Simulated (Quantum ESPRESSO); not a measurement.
Sc: band-structure run (part 2 of 2)

Sc (P6₃/mmc, 2 atoms in the cell); Kohn-Sham DFT of a periodic cell, PBE, PseudoDojo 0.4.1 SR PBE standard, no spin polarisation (Quantum ESPRESSO 7.5); cutoff 1061.24 eV, 9×9×5 k-mesh, fermi-dirac of 0.05 eV. The structure derives from an entry of the Crystallography Open Database.

Geometry of the input (Å; fractional positions):
```
3.3090  0.0000  0.0000
-1.6545  2.8657  0.0000
0.0000  0.0000  5.2733
Sc 0.6667  0.3333  0.7500
Sc 0.3333  0.6667  0.2500
```

**Log, continued**
```
          k = 0.0000 0.0000 0.1606 (  3922 PWs)   bands (ev):

   -40.3763 -40.3270 -19.1465 -18.8555 -18.8555 -18.8273 -18.8099 -18.8099
     4.2426   7.0141   9.5031  10.5975  10.5975  10.6272  10.9557  10.9557
    11.7027  11.7027

          k = 0.0000 0.0000 0.3211 (  3928 PWs)   bands (ev):

   -40.3612 -40.3423 -19.0496 -18.9278 -18.8415 -18.8415 -18.8240 -18.8240
     4.9677   6.0085   9.7532  10.2104  10.5707  10.5707  10.7152  10.7152
    12.1700  12.1701

          k = 0.0000 0.1641 0.0000 (  3927 PWs)   bands (ev):

   -40.3766 -40.3190 -19.1681 -18.8916 -18.8710 -18.8364 -18.8089 -18.7948
     4.2528   7.6550   9.3078  10.2778  10.8724  10.9049  11.0887  11.2472
    11.2606  11.2963

          k = 0.0000 0.1641 0.1606 (  3927 PWs)   bands (ev):

   -40.3712 -40.3245 -19.1355 -18.8845 -18.8651 -18.8604 -18.8149 -18.8125
     4.5027   7.2352   9.3265  10.2974  10.6739  10.7514  10.8624  11.1020
    11.6254  11.6527

          k = 0.0000 0.1641 0.3211 (  3910 PWs)   bands (ev):

   -40.3568 -40.3390 -19.0496 -18.9429 -18.8643 -18.8496 -18.8390 -18.8304
     5.2105   6.2326   9.6206  10.1341  10.4105  10.6371  10.7150  10.8619
    12.1257  12.1760

          k = 0.0000 0.3283 0.0000 (  3909 PWs)   bands (ev):

   -40.3622 -40.3138 -19.1269 -18.9701 -18.9150 -18.8956 -18.8211 -18.8142
     5.0071   8.1868   8.9276   9.6897  10.5707  10.8791  10.9801  11.4131
    11.5128  11.7339

          k = 0.0000 0.3283 0.1606 (  3916 PWs)   bands (ev):

   -40.3576 -40.3184 -19.1100 -18.9568 -18.9353 -18.8885 -18.8282 -18.8250
     5.2338   7.7674   9.0019   9.7578  10.4851  10.6912  10.9531  11.4694
    11.7542  11.7644

          k = 0.0000 0.3283 0.3211 (  3913 PWs)   bands (ev):

   -40.3455 -40.3306 -19.0632 -18.9999 -18.9068 -18.8700 -18.8587 -18.8469
     5.8773   6.8147   9.3570   9.7931  10.1982  10.4417  11.0248  11.2435
    12.1280  12.2623

          k = 0.0000 0.4924 0.0000 (  3909 PWs)   bands (ev):

   -40.3444 -40.3094 -19.0709 -19.0606 -19.0007 -18.9224 -18.8453 -18.8359
     6.1005   8.4828   8.6035   9.1842  10.5298  10.5346  10.6864  12.1464
    12.1647  12.3577

          k = 0.0000 0.4924 0.1606 (  3916 PWs)   bands (ev):

   -40.3410 -40.3127 -19.1075 -19.0331 -18.9900 -18.9142 -18.8467 -18.8442
     6.2728   8.1287   8.7833   9.2807  10.2929  10.5950  10.8109  12.1058
    12.2120  12.2868

          k = 0.0000 0.4924 0.3211 (  3940 PWs)   bands (ev):

   -40.3323 -40.3215 -19.1107 -19.0782 -18.9205 -18.8927 -18.8679 -18.8659
     6.7570   7.4460   9.1295   9.3772  10.1386  10.3418  11.1620  11.6587
    12.4361  12.4955

          k = 0.0000 0.6566 0.0000 (  3934 PWs)   bands (ev):

   -40.3307 -40.3084 -19.1200 -19.0549 -19.0213 -18.9394 -18.8786 -18.8459
     7.2168   8.2146   8.4306   8.8475  10.3184  10.5173  10.7968  12.7420
    12.9011  13.0103

          k = 0.0000 0.6566 0.1606 (  3927 PWs)   bands (ev):

   -40.3286 -40.3106 -19.1432 -19.0835 -18.9771 -18.9305 -18.8703 -18.8549
     7.2637   8.0515   8.6557   8.9239  10.3588  10.6441  10.6791  12.5530
    12.7801  12.9657

          k = 0.0000 0.6566 0.3211 (  3931 PWs)   bands (ev):

   -40.3230 -40.3161 -19.1553 -19.1307 -18.9130 -18.9073 -18.8784 -18.8741
     7.4366   7.7364   9.0246   9.1357  10.3043  10.3685  11.1429  11.8323
    12.8338  12.8703

          k = 0.1422 0.2462 0.0000 (  3921 PWs)   bands (ev):

   -40.3667 -40.3153 -19.1399 -18.9377 -18.9137 -18.8690 -18.8231 -18.8077
     4.7646   8.0460   9.0377   9.8354  10.6684  10.8862  11.1648  11.2656
    11.2804  11.6494

          k = 0.1422 0.2462 0.1606 (  3924 PWs)   bands (ev):

   -40.3618 -40.3202 -19.1168 -18.9252 -18.9237 -18.8784 -18.8297 -18.8186
     5.0000   7.6221   9.0898   9.8969  10.5827  10.6948  10.9499  11.3156
    11.6171  11.7800

          k = 0.1422 0.2462 0.3211 (  3909 PWs)   bands (ev):

   -40.3490 -40.3331 -19.0556 -18.9794 -18.8936 -18.8734 -18.8466 -18.8461
     5.6682   6.6410   9.4346   9.9193  10.2247  10.4751  10.9541  11.1139
    12.0871  12.2594

          k = 0.1422 0.4104 0.0000 (  3931 PWs)   bands (ev):

   -40.3505 -40.3106 -19.0909 -19.0150 -18.9815 -18.9085 -18.8442 -18.8334
     5.6996   8.5306   8.7324   9.2975  10.4717  10.5074  10.8803  11.6681
    11.9488  12.2881

          k = 0.1422 0.4104 0.1606 (  3920 PWs)   bands (ev):

   -40.3467 -40.3144 -19.0968 -19.0063 -18.9726 -18.9114 -18.8533 -18.8336
     5.8993   8.1238   8.8709   9.3848  10.3231  10.5628  10.8436  11.6695
    12.0891  12.2205

          k = 0.1422 0.4104 0.3211 (  3924 PWs)   bands (ev):

   -40.3367 -40.3244 -19.0846 -19.0459 -18.9202 -18.9010 -18.8705 -18.8523
     6.4648   7.2847   9.2268   9.5137  10.0802  10.2775  11.1049  11.4675
    12.3490  12.4109

          k = 0.1422 0.5745 0.0000 (  3915 PWs)   bands (ev):

   -40.3342 -40.3083 -19.0893 -19.0351 -19.0332 -18.9445 -18.8686 -18.8612
     6.8461   8.5111   8.5296   8.9239  10.2892  10.5538  10.6909  12.2554
    12.6116  12.9268

          k = 0.1422 0.5745 0.1606 (  3928 PWs)   bands (ev):

   -40.3317 -40.3108 -19.1172 -19.0631 -18.9843 -18.9365 -18.8770 -18.8535
     6.9688   8.2404   8.7344   9.0575  10.1912  10.4548  10.7901  12.1866
    12.5511  12.7207

          k = 0.1422 0.5745 0.3211 (  3931 PWs)   bands (ev):

   -40.3253 -40.3173 -19.1296 -19.1059 -18.9392 -18.9120 -18.8868 -18.8574
     7.3112   7.7872   9.0781   9.2462  10.0325  10.1421  11.1528  11.7073
    12.5579  12.9553

          k = 0.1422 0.7386 0.0000 (  3934 PWs)   bands (ev):

   -40.3264 -40.3089 -19.1187 -19.0535 -19.0038 -18.9585 -18.8918 -18.8679
     7.6561   8.1708   8.4618   8.7469  10.2546  10.3800  10.8831  12.7510
    12.8259  12.9376

          k = 0.1422 0.7386 0.1606 (  3929 PWs)   bands (ev):

   -40.3247 -40.3105 -19.1385 -19.0824 -18.9807 -18.9359 -18.8923 -18.8637
     7.6409   8.1112   8.6918   8.8228  10.2379  10.3220  10.9123  12.5054
    12.7304  12.9306

          k = 0.1422 0.7386 0.3211 (  3928 PWs)   bands (ev):

   -40.3203 -40.3149 -19.1512 -19.1290 -18.9481 -18.9153 -18.8883 -18.8606
     7.7133   7.9118   9.0902   9.1155  10.0468  10.0852  11.2439  11.8200
    12.7290  12.9017

          k = 0.2843 0.4924 0.0000 (  3901 PWs)   bands (ev):

   -40.3356 -40.3083 -19.0527 -19.0403 -19.0364 -18.9415 -18.8854 -18.8649
     6.7162   8.6112   8.7740   8.8735  10.1954  10.6024  10.6058  11.9393
    12.5826  12.8478

          k = 0.2843 0.4924 0.1606 (  3929 PWs)   bands (ev):

   -40.3330 -40.3109 -19.0900 -19.0613 -18.9704 -18.9557 -18.8918 -18.8519
     6.8679   8.3987   8.8964   8.9693  10.1359  10.3904  10.6892  11.9301
    12.4675  12.7443

          k = 0.2843 0.4924 0.3211 (  3934 PWs)   bands (ev):

   -40.3262 -40.3177 -19.1067 -19.0888 -18.9532 -18.9364 -18.8831 -18.8524
     7.2897   7.8714   9.1742   9.1999   9.9331   9.9954  11.0188  11.5659
    12.5266  12.9748

          k = 0.2843 0.6566 0.0000 (  3911 PWs)   bands (ev):

   -40.3232 -40.3095 -19.0892 -19.0359 -18.9904 -18.9859 -18.9137 -18.9023
     7.7553   8.5294   8.5811   8.6954  10.1035  10.2714  10.9368  12.3605
    12.8115  12.8189

          k = 0.2843 0.6566 0.1606 (  3921 PWs)   bands (ev):

   -40.3219 -40.3108 -19.1030 -19.0684 -19.0065 -18.9440 -18.9203 -18.8746
     7.8331   8.4329   8.7051   8.8827   9.9960  10.0657  10.9688  12.2979
    12.4762  12.9176

          k = 0.2843 0.6566 0.3211 (  3938 PWs)   bands (ev):

   -40.3185 -40.3142 -19.1203 -19.1065 -18.9935 -18.9624 -18.8764 -18.8564
     8.0334   8.2637   9.0377   9.2212   9.6060   9.7290  11.1761  11.6628
    12.6104  12.8979

          k = 0.4265 0.7386 0.0000 (  3915 PWs)   bands (ev):

   -40.3144 -40.3144 -19.0763 -19.0173 -19.0173 -18.9523 -18.9442 -18.9442
     8.4273   8.4273   8.5083   8.6435  10.0706  10.0706  11.0925  12.5789
    12.5789  12.7691

          k = 0.4265 0.7386 0.1606 (  3933 PWs)   bands (ev):

   -40.3144 -40.3144 -19.0646 -19.0579 -19.0579 -18.9642 -18.9030 -18.9030
     8.5484   8.5484   8.5569   8.6798   9.8753   9.8753  11.0987  12.3294
    12.6267  12.6267

          k = 0.4265 0.7386 0.3211 (  3918 PWs)   bands (ev):

   -40.3144 -40.3144 -19.0964 -19.0964 -19.0338 -18.9955 -18.8636 -18.8636
     8.6613   8.7181   8.8586   8.8586   9.4620   9.4620  11.2330  11.6649
    12.6639  12.6639

     the Fermi energy is     9.0865 ev

!    total energy              =    -193.57883032 Ry
     estimated scf accuracy    <          3.1E-10 Ry
     smearing contrib. (-TS)   =      -0.00265206 Ry
     internal energy E=F+TS    =    -193.57617826 Ry

     The total energy is F=E-TS. E is the sum of the following terms:
     one-electron contribution =     -77.16822005 Ry
     hartree contribution      =      42.40362976 Ry
     xc contribution           =     -32.33602490 Ry
     ewald contribution        =    -126.47556307 Ry

     convergence has been achieved in  11 iterations

     Forces acting on atoms (cartesian axes, Ry/au):

     atom    1 type  1   force =     0.00000000    0.00000000    0.00000000
     atom    2 type  1   force =     0.00000000    0.00000000    0.00000000

     Total force =     0.000000     Total SCF correction =     0.000000

     Computing stress (Cartesian axis) and pressure

          total   stress  (Ry/bohr**3)                   (kbar)     P=       -6.69
  -0.00001101  -0.00000000   0.00000000           -1.62       -0.00        0.00
  -0.00000000  -0.00001101   0.00000000           -0.00       -1.62        0.00
   0.00000000   0.00000000  -0.00011436            0.00        0.00      -16.82

=------------------------------------------------------------------------------=
   JOB DONE.
=------------------------------------------------------------------------------=
```

**File pp_density.out**
```
This program is part of the open-source Quantum ESPRESSO suite
     for quantum simulation of materials; please cite
         "P. Giannozzi et al., J. Phys.:Condens. Matter 21 395502 (2009);
         "P. Giannozzi et al., J. Phys.:Condens. Matter 29 465901 (2017);
         "P. Giannozzi et al., J. Chem. Phys. 152 154105 (2020);
          URL
     in publications or presentations arising from this work. More details at

     ./tmp/pwscf.save/

     IMPORTANT: XC functional enforced from input :
     Exchange-correlation= PBE
                           (   1   4   3   4   0   0   0)
     Any further DFT definition will be discarded
     Please, verify this is what you really want

     G-vector sticks info
     --------------------
     sticks:   dense  smooth     PW     G-vecs:    dense   smooth      PW
     Sum         847     847    253                31479    31479    4987

     Using Slab Decomposition

     Calling punch_plot, plot_num =   0
     Writing data to file  density.dat
     Reading data from file  density.dat

     Writing data to be plotted to file density.cube
     Plot Type: 3D                     Output format: Gaussian cube

=------------------------------------------------------------------------------=
   JOB DONE.
=------------------------------------------------------------------------------=
```

**File pp_potential.out**
```
This program is part of the open-source Quantum ESPRESSO suite
     for quantum simulation of materials; please cite
         "P. Giannozzi et al., J. Phys.:Condens. Matter 21 395502 (2009);
         "P. Giannozzi et al., J. Phys.:Condens. Matter 29 465901 (2017);
         "P. Giannozzi et al., J. Chem. Phys. 152 154105 (2020);
          URL
     in publications or presentations arising from this work. More details at

     ./tmp/pwscf.save/

     IMPORTANT: XC functional enforced from input :
     Exchange-correlation= PBE
                           (   1   4   3   4   0   0   0)
     Any further DFT definition will be discarded
     Please, verify this is what you really want

     G-vector sticks info
     --------------------
     sticks:   dense  smooth     PW     G-vecs:    dense   smooth      PW
     Sum         847     847    253                31479    31479    4987

     Using Slab Decomposition

     Calling punch_plot, plot_num =  11
     Writing data to file  potential.dat
     Reading data from file  potential.dat

     Writing data to be plotted to file potential.cube
     Plot Type: 3D                     Output format: Gaussian cube

=------------------------------------------------------------------------------=
   JOB DONE.
=------------------------------------------------------------------------------=
```

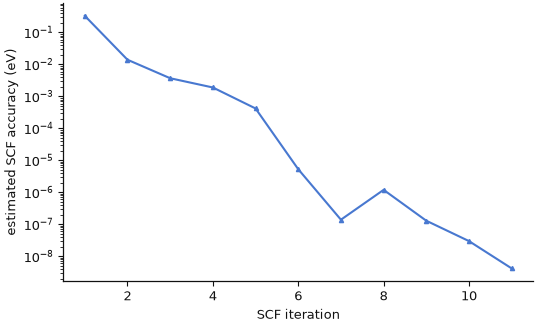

Figure 1. Convergence of the self-consistent field: estimated SCF accuracy against the iteration. The field takes 11 iterations in all.

Time and hardware: the PBE band structure behind this (2 atoms in its input) took 2.4 min (wall time) on one thread of Arm Neoverse V2. The host was shared with other jobs, which can slow a run.
